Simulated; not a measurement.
## Run report: SiO₂, single-point calculation

System: SiO₂ (18 atoms in the cell).
Method: DFT, PBE, plane waves, PAW.

The structure derives from an entry of the Crystallography Open Database. The run did not end well.

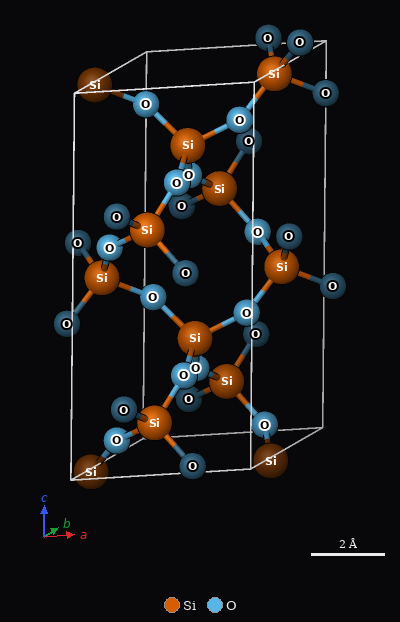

Fig. 1: The structure as given in the input (ball-and-stick view of the cell of the calculation, set on other vectors, seen slightly off an axis; neighbours outside the cell are drawn fainter). An atom can appear more than once, as a periodic image. Near neighbours in the periodic cell (some may lie outside the picture): Si has 4 O at 1.55 to 1.74 Å; O has 2 Si at 1.55 to 1.74 Å.

## Input
```yaml
crystal:
  lattice:
    - [-5.020140861, 0.0, 0.0]
    - [-2.5100704305, -4.3475695162, 0.0]
    - [-0.251007043, -0.4347569516, 11.0179216942]
  atoms:
    - { symbol: Si, position: [0.5234851615, -0.0801366667, 0.8013666667], spin: -2.0 }
    - { symbol: Si, position: [0.5234851615, -0.0301366667, 0.3013666667], spin: 1.0 }
    - { symbol: Si, position: [0.4765148385, 0.4266818282, 0.9680333333], spin: -0.5 }
    - { symbol: Si, position: [0.4765148385, 0.4766818282, 0.4680333333], spin: -4.0 }
    - { symbol: Si, position: [1.0, 0.4630448385, 0.1347], spin: -1.0 }
    - { symbol: Si, position: [1.0, 0.4130448385, 0.6347], spin: 0.5 }
    - { symbol: O, position: [0.8413145012, 0.6704818849, 0.7374200325], spin: -1.0 }
    - { symbol: O, position: [0.8413145012, 0.7204818849, 0.2374200325], spin: -0.5 }
    - { symbol: O, position: [0.4144616106, 0.7509058313, 0.9040866991], spin: -2.0 }
    - { symbol: O, position: [0.4144616106, 0.8009058313, 0.4040866991], spin: -1.0 }
    - { symbol: O, position: [0.7442238881, 0.4073862741, 0.0707533658], spin: 0.5 }
    - { symbol: O, position: [0.7442238881, 0.3573862741, 0.5707533658], spin: 2.0 }
    - { symbol: O, position: [0.1586854988, 0.5823403926, 0.0319799675], spin: 4.0 }
    - { symbol: O, position: [0.1586854988, 0.5323403926, 0.5319799675], spin: 4.0 }
    - { symbol: O, position: [0.5855383894, 0.1692447818, 0.8653133009], spin: -1.0 }
    - { symbol: O, position: [0.5855383894, 0.2192447818, 0.3653133009], spin: 2.0 }
    - { symbol: O, position: [0.2557761119, 0.0888208353, 0.6986466342], spin: -0.5 }
    - { symbol: O, position: [0.2557761119, 0.1388208353, 0.1986466342], spin: 4.0 }
basis:
  ecutwfc: 420
  ecutrho_ratio: 12
kpoints:
  mp_grid: { grid: [6, 6, 2] }
hamiltonian:
  xc: pbe
scf:
  occupations: { method: gaussian, width: 0.05 }
output:
  forces: true
  eigenvalues: true
  stress: true
magnetization:
  spin_polarized: true
```

Hardware: 2 threads of Intel Xeon (Granite Rapids), 192 GiB of memory available, shared host.

Command:
```bash
dft run input.yaml --threads 2 --pin off --max-ram 5120MiB --backend cpu --events-out ev --progress --plain --runs-dir out
```

## What the program printed
```
Engine: dft, x86_64-unknown-linux-gnu
Pseudopotentials: kind: paw
Pseudopotential: Si, paw, valence charge 4, recommended cutoff 420 eV (normal), Si.paw
Pseudopotential: O, paw, valence charge 6, recommended cutoff 420 eV (normal), O.paw
Functional definition: PBE
  parameter kappa = 0.804
  parameter beta = 0.06672455060314922
  exchange = pbe_x(kappa = kappa, mu = beta*pi^2/3)
  correlation = pbe_c(beta = beta)
Crystal: 18 atoms, lattice volume = 240.471 Å³
Basis set: ecut = 420 eV, 4733 PW (Γ), exchange–correlation on 120×120×256 points (8 copies of the dense FFT grid, shifted against one another)
Bands: 82, of which v1, the nominal top of the filled ones, is band 48 counted from 1 (47 counted from 0)
Symmetry: 1 space group operations
Space group: P1 (ITA 1), of the structure as read, at distance tolerance 6.2e-5 Å
Magnetic group: BNS 1.1 (UNI 1), of the structure as read, at distance tolerance 6.2e-5 Å
k-points: 40 of 72 (time reversal used)
Non-local potential: Si, projectors of the file, l = 0: 2, l = 1: 2, l = 2: 2
Non-local potential: O, projectors of the file, l = 0: 2, l = 1: 2, l = 2: 1
PAW form: soft (Blöchl's): semilocal exchange-correlation on the pseudo side does not see the compensation charge
PAW one-centre angular grid: Si, 110 points (default); XC on 64 Gauss nodes
PAW one-centre angular grid: O, 110 points (default); XC on 64 Gauss nodes
Initial density: superposition of atomic densities (chi_scale 0.1, normalization cell, long waves kept (reshape's long-wave potential 0.02 eV rms))
Starting moments: Σ|m| = 31.5 μB on 18 of 18 sites
Initial wavefunctions: pseudopotential atomic-orbital guess
Functional: x = pbe(κ = 0.804, μ = 0.2195149727645171), c = pbe(β = 0.06672455060314922)
SCF iter   1: F=—  HF=-10629.953668 eV  |F-HF|=—  |Δ(HF+E_count)|=         —  Δρ=1.65e-1 (↑1.38e-1 ↓1.65e-1)  dr2=3.26e1  dr2_m=4.31e1  M=0.000 μB ∫|m|=4.017 μB  β_m=0.30  ethr=3.10e-3  ⟨swp⟩=6.2  Hψ=31058  notcnv=0  defer=719
preconditioner: auto → Resta (q_TF=auto, 2.341 Å⁻¹)  ε∞=2.4  [insulator: Δε(μ)=4.424 eV  Ē_g=19.532 eV  σ=0.050 eV  W_gap=1.00  n_scr=50 (ndim 8)  ℏωp=23.5 eV  f_vac=0.013  D(μ)=0.00/eV (n_scr^D=0)  ε∞_Penn≈2.4]
spin=Collinear: Resta preconditioning applied to the charge; magnetization (m = ρ↑ − ρ↓) channel mixes plain (no charge-response kernel on spin).
SCF iter   2: F=—  HF=-10633.215681 eV  |F-HF|=—  |Δ(HF+E_count)|=    3.26e0  Δρ=1.13e-1 (↑9.93e-2 ↓1.13e-1)  dr2=7.13e0  dr2_m=2.33e1  M=0.000 μB ∫|m|=3.171 μB  β_m=0.30  ethr=3.10e-3  ⟨swp⟩=3.0  Hψ=12239  notcnv=0  defer=2294
SCF iter   3: F=—  HF=-10637.136935 eV  |F-HF|=—  |Δ(HF+E_count)|=    3.92e0  Δρ=7.82e-2 (↑7.82e-2 ↓7.72e-2)  dr2=9.48e-1  dr2_m=1.28e1  M=0.000 μB ∫|m|=2.535 μB  β_m=0.30  ethr=3.10e-3  ⟨swp⟩=2.7  Hψ=10080  notcnv=0  defer=2286
SCF iter   4: F=—  HF=-10639.919470 eV  |F-HF|=—  |Δ(HF+E_count)|=    2.78e0  Δρ=5.70e-2 (↑5.70e-2 ↓5.62e-2)  dr2=8.50e-2  dr2_m=7.04e0  M=0.000 μB ∫|m|=1.966 μB  β_m=0.30  ethr=9.88e-4  ⟨swp⟩=2.9  Hψ=9694  notcnv=0  defer=2283
SCF iter   5: F=—  HF=-10641.414903 eV  |F-HF|=—  |Δ(HF+E_count)|=    1.50e0  Δρ=4.24e-2 (↑4.24e-2 ↓4.21e-2)  dr2=8.26e-3  dr2_m=3.93e0  M=0.000 μB ∫|m|=1.531 μB  β_m=0.30  ethr=8.86e-5  ⟨swp⟩=2.7  Hψ=10103  notcnv=0  defer=2285
SCF iter   6: F=—  HF=-10642.221409 eV  |F-HF|=—  |Δ(HF+E_count)|=   8.07e-1  Δρ=3.20e-2 (↑3.15e-2 ↓3.20e-2)  dr2=3.82e-3  dr2_m=2.22e0  M=0.000 μB ∫|m|=1.192 μB  β_m=0.30  ethr=8.61e-6  ⟨swp⟩=3.0  Hψ=11415  notcnv=0  defer=2285
SCF iter   7: F=—  HF=-10642.670724 eV  |F-HF|=—  |Δ(HF+E_count)|=   4.49e-1  Δρ=2.42e-2 (↑2.42e-2 ↓2.37e-2)  dr2=7.72e-4  dr2_m=1.26e0  M=0.000 μB ∫|m|=0.932 μB  β_m=0.30  ethr=3.98e-6  ⟨swp⟩=2.9  Hψ=11883  notcnv=0  defer=2279
Mixer restart at iter 7: flushing history
spin-set hold released at iteration 7 (site moments contracting): the magnetisation degrees of freedom join the quasi-Newton model from the next iteration; the mixer history was flushed
SCF iter   8: F=—  HF=-10642.920241 eV  |F-HF|=—  |Δ(HF+E_count)|=   2.50e-1  Δρ=1.81e-2 (↑1.81e-2 ↓1.81e-2)  dr2=6.73e-5  dr2_m=7.21e-1  M=0.000 μB ∫|m|=0.728 μB  β_m=0.65  ethr=8.04e-7  ⟨swp⟩=3.2  Hψ=12858  notcnv=0  defer=2279
SCF iter   9: F=—  HF=-10643.257004 eV  |F-HF|=—  |Δ(HF+E_count)|=   3.37e-1  Δρ=1.41e-3 (↑1.41e-3 ↓7.54e-4)  dr2=3.68e-3  dr2_m=1.66e-3  M=0.000 μB ∫|m|=0.057 μB  β_m=0.64  ethr=7.01e-8  ⟨swp⟩=5.6  Hψ=21555  notcnv=0  defer=2285
SCF iter  10: F=—  HF=-10643.257893 eV  |F-HF|=—  |Δ(HF+E_count)|=   8.89e-4  Δρ=6.00e-4 (↑4.03e-4 ↓6.00e-4)  dr2=4.07e-4  dr2_m=4.45e-4  M=0.000 μB ∫|m|=0.029 μB  β_m=0.68  ethr=7.01e-8  ⟨swp⟩=3.5  Hψ=14252  notcnv=0  defer=2282
SCF iter  11: F=—  HF=-10643.258356 eV  |F-HF|=—  |Δ(HF+E_count)|=   4.63e-4  Δρ=2.09e-4 (↑1.83e-4 ↓2.09e-4)  dr2=8.86e-6  dr2_m=8.18e-5  M=0.000 μB ∫|m|=0.013 μB  β_m=0.84  ethr=7.01e-8  ⟨swp⟩=3.0  Hψ=10619  notcnv=0  defer=2282
SCF iter  12: F=—  HF=-10643.258467 eV  |F-HF|=—  |Δ(HF+E_count)|=   1.11e-4  Δρ=8.54e-5 (↑8.54e-5 ↓5.80e-5)  dr2=2.71e-5  dr2_m=2.65e-6  M=0.000 μB ∫|m|=0.002 μB  β_m=0.65  ethr=9.23e-9  ⟨swp⟩=3.4  Hψ=11234  notcnv=0  defer=2282
SCF iter  13: F=—  HF=-10643.258462 eV  |F-HF|=—  |Δ(HF+E_count)|=   4.80e-6  Δρ=9.59e-6 (↑9.59e-6 ↓7.06e-6)  dr2=1.41e-7  dr2_m=1.07e-7  M=0.000 μB ∫|m|=0.000 μB  β_m=0.82  ethr=9.23e-9  ⟨swp⟩=2.0  Hψ=8053  notcnv=0  defer=2282
SCF iter  14: F=—  HF=-10643.258462 eV  |F-HF|=—  |Δ(HF+E_count)|=   1.63e-7  Δρ=3.70e-6 (↑3.57e-6 ↓3.70e-6)  dr2=7.09e-8  dr2_m=5.88e-9  M=0.000 μB ∫|m|=0.000 μB  β_m=0.70  ethr=1.04e-10  ⟨swp⟩=15.9  Hψ=47154  notcnv=0
```

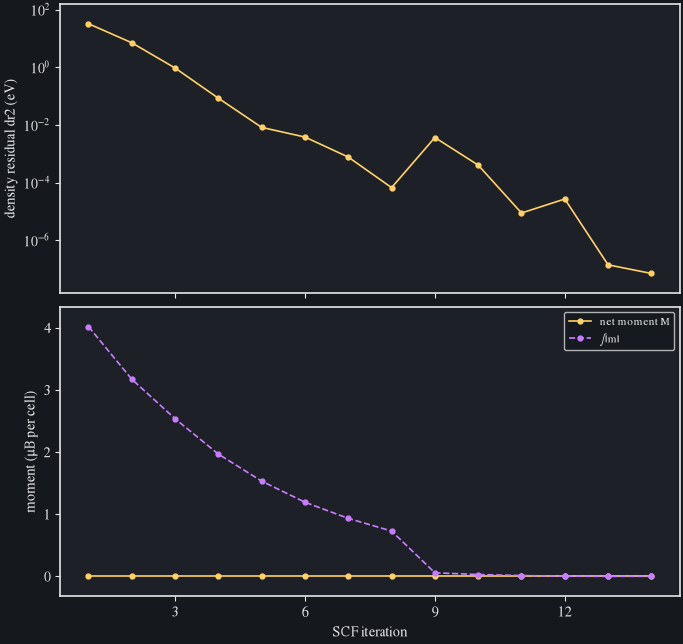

Fig. 2: Convergence of the self-consistent field: density residual dr2 and magnetic moment against the SCF iteration. The run ended after 14 iterations. The net moment stays at 0.0 μB per cell, and ∫|m| falls to zero.

```
Error: SIGTERM received: cancelled by the caller after 14 completed SCF iterations
```

## What the run reported

- outcome: stopped at the time limit
- space group (tolerance 0.01 Å): P1 (1)
- wall time: 48 s (CPU time 93 s)
- peak memory: 1.8 GiB

Settings chosen away from the usual ones: basis.ecutrho_ratio set to 12; kpoints.mp_grid.grid set to [6, 6, 2] (from [5, 5, 2]); magnetization set to {"spin_polarized": true}. The run was cut off by its time limit, so the output is incomplete.
